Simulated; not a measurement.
**Single-point calculation, with input and output: HfS**

The run: single-point calculation of HfS (P-6m2, 2 atoms in the cell). Method and program: DFT, PBE, plane waves, PAW.

The structure derives from a Materials Project entry.

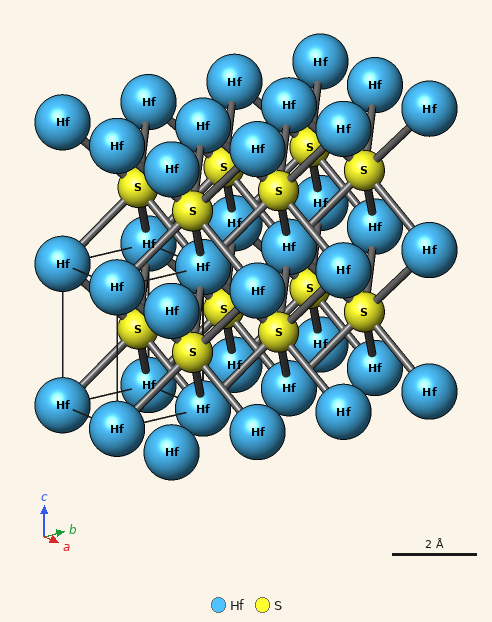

*The structure (ball-and-stick view of the cell of the calculation, set on other vectors, repeated 2 × 3 × 2, seen slightly off an axis).*

### Input file
```yaml
crystal:
  lattice:
    - [3.4511814056, 0.0, 0.0]
    - [0.0, 5.8864761634, 0.0]
    - [0.0, 2.9432380817, 1.6992792988]
  atoms:
    - { symbol: Xx, position: [0.0, 0.0, 0.0] }
    - { symbol: S, position: [0.5, 0.3333333333, 0.0] }
basis:
  ecutwfc: 420
kpoints:
  mp_grid: { grid: [10, 6, 20] }
hamiltonian:
  xc: pbe
scf:
  occupations: { method: gaussian, width: 0.1 }
  max_iter: 100
output:
  forces: true
  eigenvalues: true
  stress: true
```

Launch command:
```bash
dft run input.yaml --threads 1 --pin off --max-ram 2560MiB --backend cpu --events-out ev --progress --plain --runs-dir out
```

### What the program printed
```
Error: YAML parse error: error: line 7 column 17: `Xx` is not an element symbol (H … Og, case-exact)
 --> <input>:7:17
  |
5 |     - [0.0, 2.9432380817, 1.6992792988]
6 |   atoms:
7 |     - { symbol: Xx, position: [0.0, 0.0, 0.0] }
  |                 ^ `Xx` is not an element symbol (H … Og, case-exact)
8 |     - { symbol: S, position: [0.5, 0.3333333333, 0.0] }
9 | basis:
  |
```

### Outcome

```json
{"quantity": "outcome", "value": "refused by the program"}
{"quantity": "space group (tolerance 0.01 Å)", "value": "P-6m2 (187)"}
{"quantity": "hardware", "value": "1 thread of Intel Xeon (Granite Rapids), 32 GiB of memory available, shared host"}
```

### Diagnosis

The input was spoiled on purpose: an unknown element (`crystal.atoms[0].symbol`). The program refused the input: “YAML parse error: error: line 7 column 17: `Xx` is not an element symbol (H … Og, case-exact) --> <input>:7:17 | 5 | - [0.0, 2.9432380817, 1.6992792988] 6 | atoms: 7 | - { symbol: Xx, position: [0.0, 0.0, 0.0] } | ^ `Xx` is not an element symbol (H … Og, case-exact) 8 | - { symbol: S, position: [0.5, 0.3333333333, …”

Cost: the run behind this (2 atoms in its input) lasted 0.02 s of wall time on one thread of Intel Xeon 6975P-C (Granite Rapids). The machine was shared, and the program was a development build.
